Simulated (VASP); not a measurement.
**Sn2Pt: 7 runs along one coordinate**

System: Sn2Pt (Fm-3m, 3 atoms in the cell).
Method: Kohn-Sham DFT of a periodic cell, PBE, VASP PAW PBE potentials, recommended, no spin polarisation (VASP 6.6.1).

The 7 runs differ only in the geometry, by an even scaling of the cell at fixed fractional positions. The structure derives from an entry of the Crystallography Open Database.

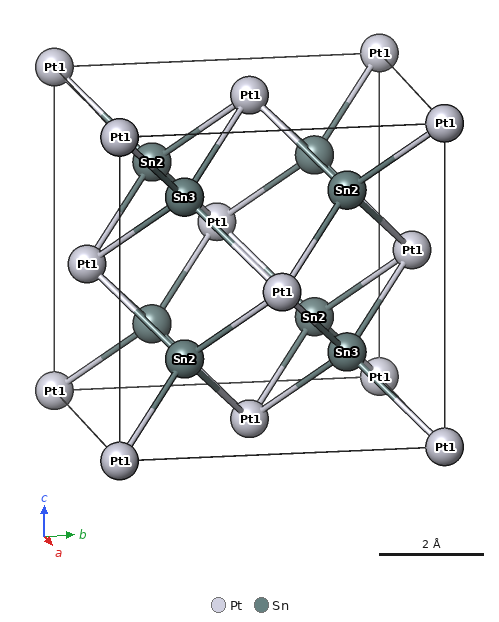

Figure 1. The structure of run 4 (ball-and-stick view of the cell 4 times as large as that of the calculation, set on its symmetry axes, seen slightly off an axis; atoms are numbered from 1 in the order of the input).

### INCAR of run 4
```
SYSTEM = Sn2Pt
  ALGO = Normal
  EDIFF = 1E-7
  ENCUT = 520
  GGA = PE
  ISIF = 2
  ISMEAR = -1
  LASPH = .True.
  LCHARG = .False.
  LREAL = .False.
  LWAVE = .False.
  NBANDS = 26
  NELM = 80
  PREC = Accurate
  SIGMA = 0.05
```

### KPOINTS of run 4
```
k-points
0
Gamma
  7 7 7
  0 0 0
```

### POSCAR of run 4
```
Sn2Pt
1.0
    0.0000000000      3.2125000000      3.2125000000
    3.2125000000      0.0000000000      3.2125000000
    3.2125000000      3.2125000000      0.0000000000
Pt Sn
1 2
Direct
    0.0000000000      0.0000000000      0.0000000000
    0.7500000000      0.7500000000      0.7500000000
    0.2500000000      0.2500000000      0.2500000000
```

Command:
```bash
cat potpaw_PBE.64/Pt/POTCAR potpaw_PBE.64/Sn_d/POTCAR > POTCAR
mpirun -np 1 vasp_std > vasp.out
```

Run 6 has the same physical settings and fractional positions; its lattice vectors (Å) are:
```
   0.000000    3.254775    3.254775
   3.254775    0.000000    3.254775
   3.254775    3.254775    0.000000
```

### Results, with one run withheld

| run | volume per atom (Å³) | free energy per atom, from the lowest run given (meV) | pressure (GPa) |
| --- | --- | --- | --- |
| 1 | 20.776 | 114.97 | 15.50 |
| 2 | 21.218 | 76.67 | 12.15 |
| 3 | 21.660 | 47.15 | 9.14 |
| 4 | 22.102 | 25.52 | 6.44 |
| 5 | 22.544 | 10.94 | 4.02 |
| 6 | 22.986 | ? | ? |
| 7 | 23.428 | 0.00 | −0.03 |

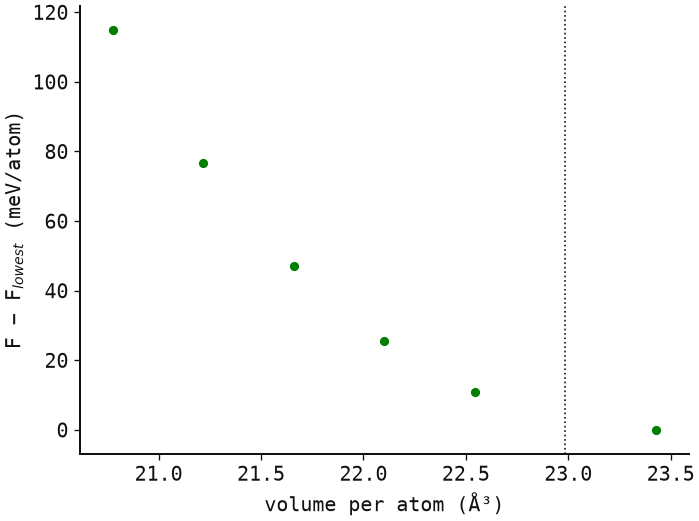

Figure 2. Free energy per atom of the runs given; the dotted line marks run 6.

Fit the runs given and predict run 6.

A cubic polynomial in V^(−2/3) (the Birch–Murnaghan form), fitted to the 6 runs given, misses them by at most 0.01 meV per atom. With x = V^(−2/3) − 0.12765 Å⁻², it reads F = 33.228 + 12146 x + 1.1302e+06 x² + 3.6669e+06 x³ (meV per atom). At run 6 it gives 2.65 meV per atom, and the run itself gives 2.69. The slope of the fit gives a pressure −dF/dV of 1.94 GPa there, and the run prints 1.87 GPa. The two needn't agree exactly: the fit is approximate, and the printed stress carries an error of its own. The fit has no minimum inside this range.

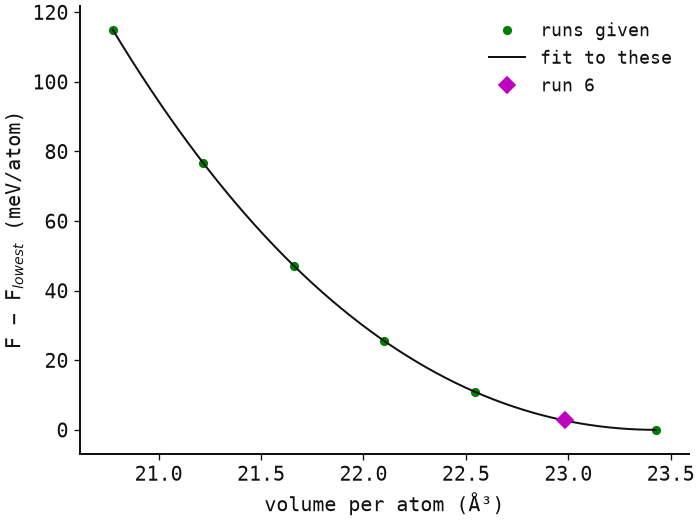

Figure 3. The fit and the withheld run.

### OSZICAR and lines of OUTCAR (run 6)
```
N       E                     dE             d eps       ncg     rms          rms(c)
DAV:   1     0.347487329483E+03    0.34749E+03   -0.19215E+04  1058   0.221E+03
DAV:   2     0.257098961354E+02   -0.32178E+03   -0.31259E+03  1040   0.511E+02
DAV:   3    -0.140430562008E+02   -0.39753E+02   -0.39119E+02  1206   0.157E+02
DAV:   4    -0.154217960618E+02   -0.13787E+01   -0.13742E+01  1216   0.315E+01
DAV:   5    -0.154625864881E+02   -0.40790E-01   -0.40786E-01  1424   0.534E+00    0.734E+00
DAV:   6    -0.152010630464E+02    0.26152E+00   -0.11163E+00  1092   0.695E+00    0.340E+00
DAV:   7    -0.151270768697E+02    0.73986E-01   -0.15077E-01  1324   0.359E+00    0.214E+00
DAV:   8    -0.151047302976E+02    0.22347E-01   -0.57409E-02  1182   0.187E+00    0.243E-01
DAV:   9    -0.151050140371E+02   -0.28374E-03   -0.50981E-03  1270   0.808E-01    0.155E-01
DAV:  10    -0.151053546474E+02   -0.34061E-03   -0.10227E-03  1110   0.235E-01    0.393E-02
DAV:  11    -0.151054241326E+02   -0.69485E-04   -0.94725E-05  1120   0.770E-02    0.917E-03
DAV:  12    -0.151054360442E+02   -0.11912E-04   -0.22672E-05  1160   0.404E-02    0.854E-03
DAV:  13    -0.151054371112E+02   -0.10670E-05   -0.44303E-06  1034   0.103E-02    0.756E-04
DAV:  14    -0.151054370731E+02    0.38086E-07   -0.14038E-07  1036   0.272E-03
   1 F= -.15105437E+02 E0= -.15100262E+02  d E =-.103499E-01
[... from OUTCAR:]
  free energy    TOTEN  =       -15.10543707 eV
  energy without entropy =      -15.09508717  energy(sigma->0) =      -15.10026212
 E-fermi :   9.1494     XC(G=0): -10.8995     alpha+bet :-14.1156
  free  energy   TOTEN  =       -15.1054370731 eV
  energy  without entropy=      -15.0950871723  energy(sigma->0) =      -15.10026212
```

Notes: Spin–orbit coupling is left out, which matters for Pt.

Wall time of the runs with 3 atoms in the input: PBE single point, 29 s; PBE equation of state (6 runs), 30 to 46 s each. They ran on one MPI rank of Intel Xeon Platinum 8488C (Sapphire Rapids). Each time covers all that its run computed. The hosts were shared, so the times are rough.
